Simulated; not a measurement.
## Band-structure calculation of LaNiO3 (part 2 of 2)

LaNiO3 (R-3c, 10 atoms in the cell); DFT PBE, scalar-relativistic, plane waves, PAW, spin-polarised; cutoff 420 eV, 6×6×6 k-mesh, Gaussian smearing of 0.05 eV, collinear spins. The structure derives from an entry of the Crystallography Open Database.

Geometry of the input (Å; fractional positions):
```
2.7520  1.5889  4.3696
-2.7520  1.5889  4.3696
0.0000  -3.1778  4.3696
La 0.2500  0.2500  0.2500
La 0.7500  0.7500  0.7500
Ni 0.0000  0.0000  0.0000
Ni 0.5000  0.5000  0.5000
O  0.8071  0.6929  0.2500
O  0.2500  0.8071  0.6929
O  0.6929  0.2500  0.8071
O  0.1929  0.3071  0.7500
O  0.7500  0.1929  0.3071
O  0.3071  0.7500  0.1929
```

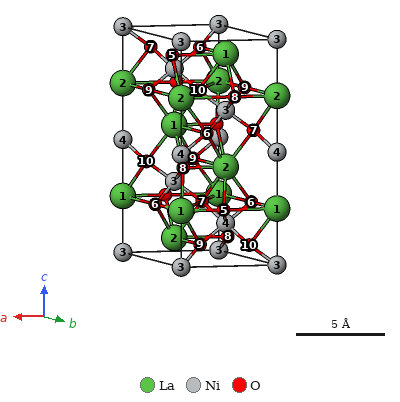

Fig. 1: The structure as given in the input (ball-and-stick view of the cell 3 times as large as that of the calculation, set on its symmetry axes, seen at an oblique angle; atoms are numbered from 1 in the order of the input).

Output, continued:
```
SCF iter   1: F=—  HF=-27590.890402 eV  |F-HF|=—  |Δ(HF+E_count)|=         —  Δρ=9.57e-7 (↑6.60e-7 ↓9.57e-7)  dr2=2.56e-9  dr2_m=3.97e-11  M=0.877 μB ∫|m|=0.904 μB  β_m=0.30  ethr=5.55e-8  ⟨swp⟩=3.1  Hψ=34335  notcnv=0
eigensolver tolerance schedule: the retry pair's looser diagonalisation over-reported the residual by 20404.65 of it (diagonalisation noise at 0.58 of the residual, at the tolerance the schedule requests for it); recorded, not acted on — ethr = c·dr2/N_el stays at c = 1.0e-1
preconditioner: auto → Kerker (q_TF=auto, 2.640 Å⁻¹)  [metal: Δε(μ)=0.033 eV  Ē_g=13.908 eV  σ=0.050 eV  W_gap=0.35  n_scr=26 (ndim 8)  ℏωp=29.8 eV  f_vac=0.000  D(μ)=1.86/eV (n_scr^D=14)]
spin=Collinear: Kerker preconditioning applied to the charge; magnetization (m = ρ↑ − ρ↓) channel mixes plain (no charge-response kernel on spin).
SCF iter   2: F=-27590.890402 eV  HF=-27590.890402 eV  |F-HF|=2.18e-9  |Δ(HF+E_count)|=   2.40e-8  Δρ=9.38e-7 (↑7.11e-7 ↓9.38e-7)  dr2=2.23e-9  dr2_m=1.99e-11  M=0.877 μB ∫|m|=0.904 μB  ethr=2.72e-12  ⟨swp⟩=10.7  Hψ=29564  notcnv=0
SCF 1 converged in 2 iterations: F = -27590.890402 eV  dr2 = 2.23e-9
  greatest PAW one-centre occupation: 1.000 electrons in one spin orbital (limit 2), on the Ni atom at site 2 (counted from 0), in its partial waves of l = 1
NSCF: frozen V_eff on 73 k-points
NSCF: frozen V_eff on 85 k-points
SCF converged after 2 iterations
Magnetization: 0.8768 μB (47.4384 up, 46.5616 down)
Absolute magnetization: 0.9033 μB (∫|ρ↑−ρ↓|, with the PAW one-centre terms)
Spin contamination: 0.0170 ħ² per cell (⟨S²⟩ above its minimum at these occupations)
Per-site moments (μB) at R_I (Å): [(0.0010010627216876361, 1.0056022110906246), (0.001001062721687572, 1.0056022110906244), (0.36099156134834925, 0.8058646037599047), (0.3609915613483494, 0.8058646037599044), (0.018591750336523365, 0.8058646037599047), (0.01859175033652335, 0.8058646037599048), (0.018591750336523168, 0.8058646037599047), (0.01859175033652324, 0.8058646037599047), (0.018591750336523192, 0.8058646037599048), (0.01859175033652317, 0.8058646037599044)]
Free energy (F): -27590.890402 eV
Harris-Foulkes:  -27590.890402 eV  (|F-HF|=2.18e-9)
Internal energy: -27590.888077 eV  (E = F + TS)
E sigma→0 (E₀):  -27590.889239 eV
Entropy (-TS):   -0.002326 eV (-0.233 meV/atom)
Fermi energy:    12.900552 eV
--- Per-component energies (eV) ---
  E_band       = -632.877568
  E_kinetic    = 1989.510894
  E_local      = -11558.052837  (includes V_loc(G=0)·N_el)
  E_nonlocal   = 1749.247900
  E_hartree    = 4821.700997
  E_xc         = -891.813700
  E_vxc        = -1080.041433  (∫ρ·V_xc dr)
  E_paw        = -15033.096767  (= ΣΔE_a)
  E_vpaw       = -1376.962756  (= ΣTr[D̂ρ^β])
  E_aug_tail   = 0.015359  (compensation charges beyond the density's cutoff)
  E_ewald      = -8668.399923
  E_smearing   = -0.002326  (= −TS)
  E_closure    = -0.000000  (closes the sum)
  Σ components = -27590.890402   (vs F -27590.890402, Δ=0.00e0)
--- Forces (eV/Å), atoms counted from 1 ---
  atom   1  La    -0.00000000     0.00000000    -0.00000000
  atom   2  La     0.00000000    -0.00000000     0.00000000
  atom   3  Ni     0.00000000     0.00000000    -0.00000000
  atom   4  Ni     0.00000000     0.00000000    -0.00000000
  atom   5  O      0.00006139     0.00000000    -0.00000000
  atom   6  O     -0.00003069     0.00005317    -0.00000000
  atom   7  O     -0.00003069    -0.00005317     0.00000000
  atom   8  O     -0.00006139    -0.00000000    -0.00000000
  atom   9  O      0.00003069    -0.00005317     0.00000000
  atom  10  O      0.00003069     0.00005317    -0.00000000
  max |Σ_I F_I| component: 8.37e-18 eV/Å
--- Stress (GPa, compression-positive) ---
        0.001877      -0.000000       0.000000
       -0.000000       0.001877      -0.000000
       -0.000000      -0.000000      -0.000775
  P = ⅓ Tr σ = 0.0010 GPa (0.010 kbar)
--- Band table (eV; the first three rows and the last of 64) ---
  k-point 0 ↑: bands = ["-91.1435", "-91.1435", "-51.5414", "-51.5414", "-51.5410", "-51.5410", "-51.4759", "-51.4755", "-18.1711", "-17.9637", "-5.7036", "-4.8918", "-4.8918", "-4.7678", "-4.7678", "-4.5727", "-2.2768", "-1.8487", "-1.8487", "-1.7345", "-1.5619", "-1.5619", "5.7988", "7.4937", "7.4937", "8.3297", "8.3297", "8.5979", "8.6252", "8.6252", "8.7629", "10.2428", "10.5104", "10.5752", "10.5752", "10.5776", "10.5776", "10.9291", "10.9291", "11.3099", "11.5210", "11.5210", "11.6747", "11.6747", "11.7662", "12.4419", "12.4898", "12.4898", "15.0785", "15.0785", "16.3111", "16.3111", "16.6784", "16.6784", "16.7152", "16.8010", "16.9117", "16.9512", "16.9921", "16.9921", "17.0395", "17.0455", "17.1494", "17.1494", "17.4125", "17.4125", "17.8242", "18.1859", "18.1859", "18.8052", "19.1533", "19.1533", "19.4048", "20.6848", "20.6848", "23.0760", "24.8624", "26.6493", "27.0351", "27.0351", "27.6864", "27.6864", "27.7442"]
  k-point 1 ↑: bands = ["-91.1435", "-91.1435", "-51.5414", "-51.5414", "-51.5410", "-51.5410", "-51.4758", "-51.4755", "-18.1555", "-17.9760", "-5.7845", "-5.1376", "-4.9120", "-4.7942", "-4.7072", "-4.5472", "-2.1774", "-1.9214", "-1.6473", "-1.5735", "-1.5047", "-1.4218", "5.9895", "7.5465", "7.5467", "7.9988", "8.2469", "8.4303", "8.4873", "8.6245", "8.7459", "9.7189", "9.8856", "10.4113", "10.5709", "10.7253", "10.7362", "11.0243", "11.0447", "11.2510", "11.4335", "11.4512", "11.4715", "12.0313", "12.1817", "12.3484", "12.4383", "12.4772", "14.8401", "14.8575", "16.4107", "16.4136", "16.6641", "16.6761", "16.7061", "16.8062", "16.8909", "16.9263", "16.9310", "17.0028", "17.0159", "17.0354", "17.1115", "17.1603", "17.4380", "17.6186", "18.1878", "18.4817", "18.4953", "19.0732", "19.3509", "19.4170", "19.7847", "20.5972", "20.6041", "23.3407", "24.9172", "25.8861", "27.0383", "27.2625", "27.5224", "27.7494", "28.1164"]
  k-point 2 ↑: bands = ["-91.1435", "-91.1435", "-51.5413", "-51.5413", "-51.5411", "-51.5411", "-51.4758", "-51.4756", "-18.1142", "-18.0107", "-5.8741", "-5.5258", "-4.9448", "-4.8824", "-4.6292", "-4.5553", "-1.9896", "-1.8949", "-1.4195", "-1.4067", "-1.2424", "-1.1384", "6.4286", "7.3424", "7.6912", "7.7002", "8.0762", "8.1670", "8.2306", "8.6258", "8.7487", "9.1832", "9.2564", "9.6017", "10.4457", "10.5802", "10.7474", "10.9302", "11.3246", "11.3261", "11.4657", "11.4694", "11.5771", "12.0600", "12.1601", "12.1808", "12.8237", "12.9387", "14.2680", "14.3154", "16.5407", "16.5788", "16.6482", "16.6693", "16.7141", "16.8164", "16.8363", "16.8664", "16.8834", "16.9459", "16.9733", "16.9751", "17.1279", "17.1580", "17.8278", "18.1604", "18.7515", "18.8239", "19.0880", "19.3546", "19.7997", "19.8868", "20.4099", "20.4435", "21.0530", "24.0207", "24.2188", "25.1388", "26.8397", "27.3873", "27.5305", "27.9168", "28.4593"]
  k-point 31 ↓: bands = ["-90.6659", "-90.6659", "-51.0717", "-51.0717", "-51.0717", "-51.0717", "-51.0196", "-51.0196", "-18.0584", "-18.0584", "-5.5964", "-5.5964", "-4.9130", "-4.9130", "-4.9130", "-4.9130", "-1.4352", "-1.4352", "-1.4352", "-1.4352", "-1.1361", "-1.1361", "7.0721", "7.0721", "8.0686", "8.0686", "8.0686", "8.0686", "8.7449", "8.7449", "9.0066", "9.0066", "9.0066", "9.0066", "10.6447", "10.6447", "10.6447", "10.6447", "10.7446", "10.7446", "12.0255", "12.0255", "12.1125", "12.1125", "12.1125", "12.1125", "13.9135", "13.9135", "13.9135", "13.9135", "16.7084", "16.7084", "16.7084", "16.7084", "16.7663", "16.7663", "16.8525", "16.8525", "16.9128", "16.9128", "16.9128", "16.9128", "17.1065", "17.1065", "18.6747", "18.6747", "18.6747", "18.6747", "19.4528", "19.4528", "20.2104", "20.2104", "20.2104", "20.2104", "22.6080", "22.6080", "24.9687", "24.9687", "27.4545", "27.4545", "28.0055", "28.0055", "28.0055"]
--- Löwdin populations: 10 sites ---
  site symbol       q [e]    m [muB]
     0     La     10.1273     0.0020
     1     La     10.1273     0.0020
     2     Ni     16.7931     0.3542
     3     Ni     16.7931     0.3542
     4      O      6.6451     0.0270
     5      O      6.6451     0.0270
     6      O      6.6451     0.0270
     7      O      6.6451     0.0270
     8      O      6.6451     0.0270
     9      O      6.6451     0.0270
  spilling = 0.003067 (of n_electrons = 94.000000)
--- Occupation matrices: 2 shells (Löwdin-built; ε = 2.00e-2, provisional) ---
  La0 f_4F: site group D3 (32)
  La0 f_4F up     Tr n = 0.1436  λ = 0.012 0.012 0.013 0.015 0.029 0.029 0.034  [7× z3 0.14 E(0.57)]
  La0 f_4F dn     Tr n = 0.1440  λ = 0.012 0.012 0.013 0.015 0.029 0.029 0.034  [7× z3 0.14 E(0.57)]
  La1 f_4F: site group D3 (32)
  La1 f_4F up     Tr n = 0.1436  λ = 0.012 0.012 0.013 0.015 0.029 0.029 0.034  [7× z3 0.14 E(0.57)]
  La1 f_4F dn     Tr n = 0.1440  λ = 0.012 0.012 0.013 0.015 0.029 0.029 0.034  [7× z3 0.14 E(0.57)]
  Tr n, λ and their labels are of the run-group-symmetrised matrices; stabiliser: 24 of 24 elements of G0×{1,Θ} (closed), max defect 4.2e-4 at τ = 4.2e-3
```

File populations.tsv:
```
# site	symbol	l	j	q_up	q_dn
# orbitals = lowdin
# n_electrons = 94.000000
# spilling = 0.003067
# projection_atom_La: [Kr 4d10] 4f0 5s2 5p6 5d1 6s2
0	La	0_5S	-	0.966242	0.966088
0	La	0_6S	-	0.176593	0.176680
0	La	1_5P	-	2.976213	2.975415
0	La	2_5D	-	0.802048	0.800500
0	La	3_4F	-	0.143568	0.143956
1	La	0_5S	-	0.966242	0.966088
1	La	0_6S	-	0.176593	0.176680
1	La	1_5P	-	2.976213	2.975415
1	La	2_5D	-	0.802048	0.800500
1	La	3_4F	-	0.143568	0.143956
2	Ni	0_3S	-	0.995540	0.995555
2	Ni	0_4S	-	0.218332	0.215791
2	Ni	1_3P	-	2.997658	2.997566
2	Ni	2_3D	-	4.362111	4.010567
3	Ni	0_3S	-	0.995540	0.995555
3	Ni	0_4S	-	0.218332	0.215791
3	Ni	1_3P	-	2.997658	2.997566
3	Ni	2_3D	-	4.362111	4.010567
4	O	0_2S	-	0.886997	0.880406
4	O	1_2P	-	2.449063	2.428680
5	O	0_2S	-	0.886997	0.880406
5	O	1_2P	-	2.449063	2.428680
6	O	0_2S	-	0.886997	0.880406
6	O	1_2P	-	2.449063	2.428680
7	O	0_2S	-	0.886997	0.880406
7	O	1_2P	-	2.449063	2.428680
8	O	0_2S	-	0.886997	0.880406
8	O	1_2P	-	2.449063	2.428680
9	O	0_2S	-	0.886997	0.880406
9	O	1_2P	-	2.449063	2.428680
```

Results in brief:

| quantity | value |
| --- | --- |
| outcome | converged |
| space group (tolerance 0.01 Å) | R-3c (167) |
| electrons treated | 94 |
| free energy | −27590.8904 eV |
| Fermi energy | 12.901 eV |
| gap on the k-point mesh | none (metallic) |
| net moment of the cell | 0.88 μB |
| integrated absolute moment | 0.90 μB |
| pressure | 0.00 GPa |
| largest force (length of the vector) | under 0.001 eV/Å |
| hardware | 4 threads of Arm Neoverse V2, 24 GiB of memory available, shared host |
| wall time | 40 s (CPU time 2.6 min) |
| peak memory | 1.2 GiB |

Remarks:

Warnings of the run: the state was not tested for a lower one.
